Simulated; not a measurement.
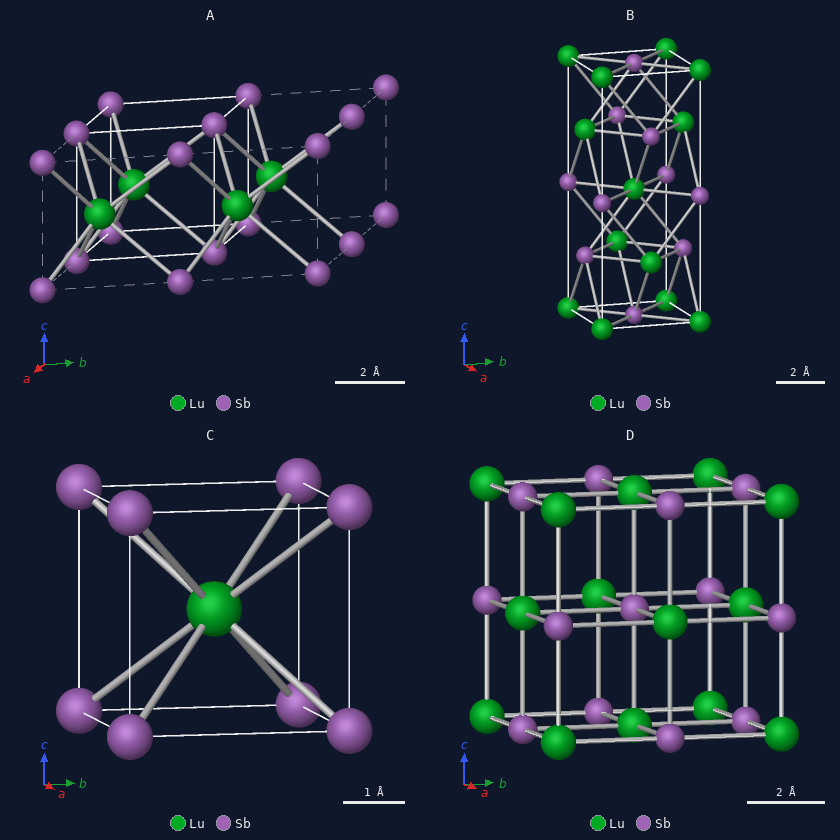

Four structures of LuSb, each relaxed to rest (conventional cells in solid outline, small ones repeated, each panel with its own scale). Method: DFT PBE, scalar-relativistic, plane waves, PAW, without spin polarisation.

Name the structure in each panel.

A: tungsten carbide (WC) type, P-6m2; B: 8 atoms a cell on a body-centred tetragonal lattice, I4_1/amd; C: caesium chloride (CsCl, B2) type, Pm-3m; D: rock salt (NaCl type), Fm-3m.

Rank them by energy, lowest first.

D, then A (+240 meV/atom), B (+282 meV/atom) and C (+344 meV/atom), energies at zero smearing.

Collect the results in a table.

| panel | structure | E − E(lowest) (meV/atom) | volume (Å³/atom) | gap (eV) |
| --- | --- | --- | --- | --- |
| D | Fm-3m | 0 | 28.3 | metal |
| A | P-6m2 | 240 | 29.3 | metal |
| B | I4_1/amd | 282 | 25.8 | metal |
| C | Pm-3m | 344 | 26.1 | metal |

Some of these may be structure types tried for this composition rather than known phases, and the most stable form need not be among them. Gaps are taken on the k-mesh, the band path or extra points of each run.

Cost: 4 timed runs behind this (PBE cell relaxation; inputs of 2 to 4 atoms) took 44 s to 14 min of wall time each, on one thread of various Arm Neoverse and Intel Xeon processors. The hosts were shared, and the program was a development build.
